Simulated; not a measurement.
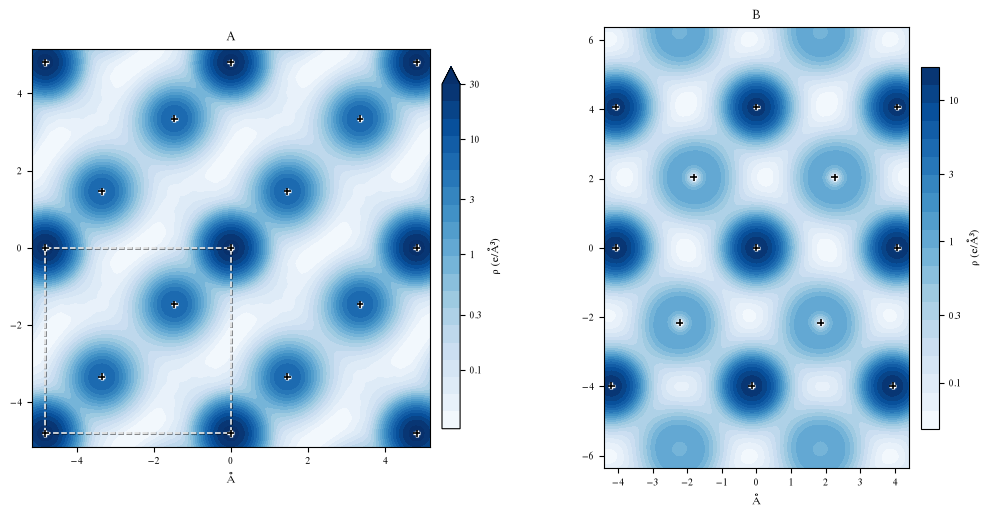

The valence charge density (pseudo) of 2 systems, each on a plane through atoms (crosses mark nuclei in the plane).

The calculation used an electronic-structure code, DFT PBE, scalar-relativistic, plane waves, PAW.

System 1: HfO2, the (001) plane of the conventional cell. Space group P4₂/mnm; a structure from a database of computed crystals, not necessarily the ambient phase; computed pressure about 8 GPa in this cell.

```
CELL_PARAMETERS angstrom
4.81353 0.00000 0.00000
0.00000 4.81353 0.00000
0.00000 0.00000 3.20542
ATOMIC_POSITIONS crystal
Hf 0.00000 0.00000 0.00000
Hf 0.50000 0.50000 0.50000
O 0.19535 0.80465 0.50000
O 0.30465 0.30465 0.00000
O 0.69535 0.69535 0.00000
O 0.80465 0.19535 0.50000
```

System 2: HgS, the (101) plane of the conventional cell. Space group C2; a structure from a database of computed crystals, not necessarily the ambient phase; changed on purpose from its base cell (strained and moved within a subgroup); computed pressure about −3 GPa in this cell.

> Which map belongs to which system?

Panel A is system 1, HfO2: the plane holds Hf and O. Hf–O (2.07 Å): ρ at the midpoint is about 0.78 e/Å³. Panel B is system 2, HgS: the plane holds Hg and S. Hg–S (2.70 Å): ρ at the midpoint is about 0.35 e/Å³.

Wall time of the runs with 6 atoms in the input: PBE relaxation, 20 s on one thread of Intel Xeon Platinum 8375C (Ice Lake); PBE single point, 35 s on one thread (processor not recorded). Each time covers all that its run computed. Some hosts were shared with other jobs. The program was a development build.
